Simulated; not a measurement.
Start from this file.

```
Al Ga N
1.0
     5.03769    0.00000    0.00000
     0.00000    3.12544    0.00000
    -0.00336    0.00000    5.41117
Al Ga N
3 1 4
Direct
  0.50010 0.50000 0.16728
  0.00076 0.50000 0.83496
  0.00089 0.00000 0.33158
  0.49971 0.00000 0.66616
  0.11014 0.00000 0.66630
  0.12259 0.50000 0.16717
  0.62590 0.50000 0.84128
  0.62351 0.00000 0.32526
```

> Say what kind of structure these coordinates give.

Its composition is Al₃GaN₄. It is primitive monoclinic, space group Pm (No. 6). Atoms per cell: 8 (3 Al, 1 Ga, 4 N). Each Al atom is coordinated by four N in a tetrahedral arrangement at 1.87 to 1.90 Å. Ga is linked to four N in a tetrahedral arrangement at 1.93 to 1.96 Å. With all contacts inside bonding distance counted, the coordination numbers are N 4. The bonds build a three-dimensional framework.

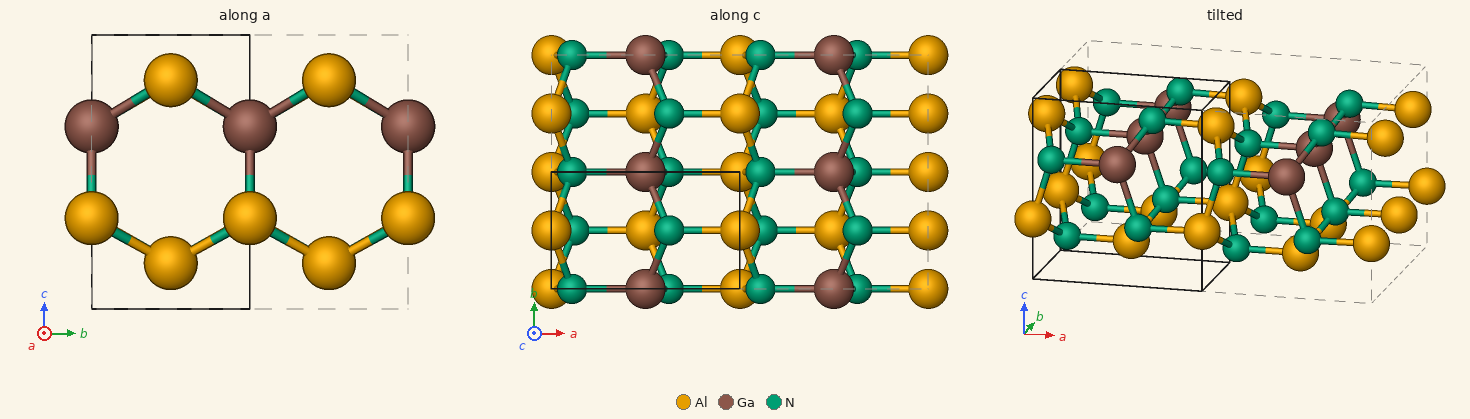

The figure gives a ball-and-stick picture of the atoms, viewed along the a axis, along the c axis and slightly off an axis. Solid lines give the conventional unit cell, repeated here 2×2×1 times. Colours: aluminium orange, gallium brown, nitrogen teal.

The initial geometry was a structure listed in the Materials Project. Earlier steps of the study may have refined or changed the cell and positions. It was run through an electronic-structure code as a DFT input.

At this level of theory the cell isn't at rest (compressed, at 5 GPa), so its distances can differ from those at equilibrium, the more so the softer the solid.

Timing: a run of the PBE single point behind this (8 atoms in its input) took 14 s of wall time on one thread of Intel Xeon Platinum 8488C (Sapphire Rapids), with a peak memory of 0.54 GiB. The command was `dft run input.yaml --threads 1 --pin off --max-ram 2560MiB --backend cpu --events-out ev --progress --plain --runs-dir out`. The host was shared, so the time is rough. The program was a development build.
